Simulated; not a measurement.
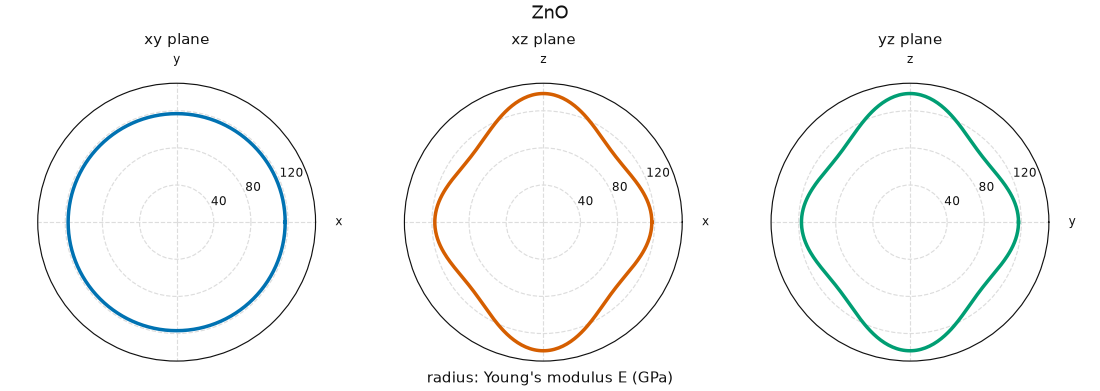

**Figure.** Young's modulus as a function of direction in the xy, xz and yz planes for ZnO, space group P6_3mc (No. 186).

Over all directions E runs from 105 to 139 GPa, a ratio of 1.32. E is 117 GPa along x, 117 GPa along y and 139 GPa along z, and 105 GPa along the body diagonal x + y + z. The Hill averages are K = 138 GPa and G = 41 GPa; K/G = 3.34.

Calculation: plane-wave DFT, no spin polarisation; elastic constants in Voigt order on the axes of the given cell. Level: PBEsol.

- k mesh: 8×8×5
- occupations: fixed
- potentials: built-in PAW
- wave cutoff: 420 eV
- density cutoff: 1680 eV
- program settings: xc grid level 2, xc grid task forces

Starting cell:
```yaml
crystal:
  lattice:
    - [3.24931, 0.00000, 0.00000]
    - [-1.62465, 2.81398, 0.00000]
    - [0.00000, 0.00000, 5.20571]
  atoms:
    - { symbol: Zn, position: [0.66667, 0.33333, 0.00000] }
    - { symbol: Zn, position: [0.33333, 0.66667, 0.50000] }
    - { symbol: O, position: [0.33333, 0.66667, 0.87901] }
    - { symbol: O, position: [0.66667, 0.33333, 0.37901] }
```

Cost: the PBEsol elastic-constant run behind this (4 atoms in its input) took 1.7 min of wall time on 2 threads of Arm Neoverse V1, with a peak memory of 0.41 GiB. The host was shared, so the time is rough. The program was a development build.
